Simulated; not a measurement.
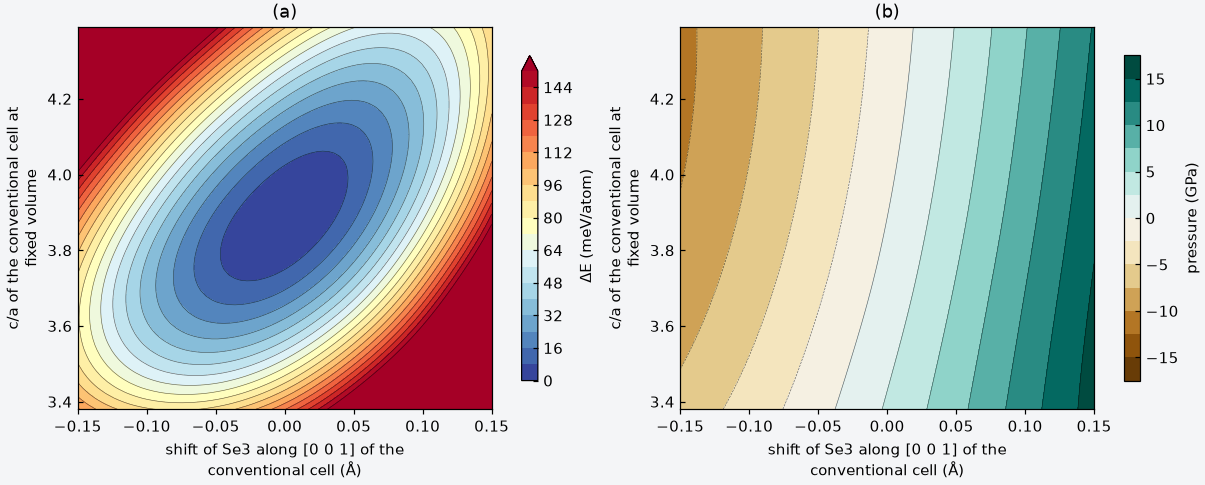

MoSe₂ (P6_3/mmc, No. 194; 6 atoms in the cell). 
- The energy is mapped over a free internal coordinate and the cell.
- Coordinates scanned: (1) shift of Se3 along [0 0 1] of the conventional cell, Cartesian (0 0 1), its symmetry partners moved as symmetry demands (measured in the relaxed cell); (2) c/a of the conventional cell at fixed volume.
- Nothing is relaxed (all other coordinates fixed).
- The grid has 7 × 7 points.
- Points are written as (first, second).
- Energies: meV/atom, counted from the lowest grid point.
- The band gap closes in part of the range.
- Theory: DFT PBE+D3(BJ), scalar-relativistic, plane waves, PAW. Settings: cutoff 420 eV, k-mesh 9×9×2 in the order of the run's cell vectors, gaussian smearing 0.05 eV, no spin polarisation.

Panel (a) is the energy and panel (b) the computed pressure on the same grid.

The picture shows filled contours, one colour for all values above the top of the scale. Between grid points the surface is interpolated.

> How does the pressure vary over the map, and what is it at the lowest grid point?

It runs from −10.6 GPa at (−0.15 Å, 4.390) to 16.1 GPa at (0.15 Å, 3.380). At the lowest grid point, (0.00 Å, 3.885), it is 0.0 GPa.

```csv
"second ↓, first →",−0.15,−0.10,−0.05,0.00,0.05,0.10,0.15
4.390,−10.6,−8.0,−5.0,−1.5,2.6,7.3,12.7
4.222,−10.5,−7.9,−4.8,−1.2,3.0,7.8,13.2
4.053,−10.3,−7.6,−4.4,−0.7,3.6,8.4,13.9
3.885,−9.8,−7.0,−3.8,0.0,4.3,9.1,14.5
3.717,−9.0,−6.2,−2.9,0.8,5.1,9.9,15.2
3.549,−8.0,−5.2,−1.9,1.8,5.9,10.7,15.8
3.380,−6.7,−3.9,−0.8,2.8,6.8,11.3,16.1
```

PAW datasets: the set soft_1.

The run behind this (6 atoms in its input) took 7.9 min of wall time on 2 threads of Arm Neoverse N1. Launch command: `dft run input.yaml --threads 2 --pin off --max-ram 4096MiB --backend cpu --events-out ev --progress --plain --runs-dir out`. The host was shared with other jobs. The program was a development build.
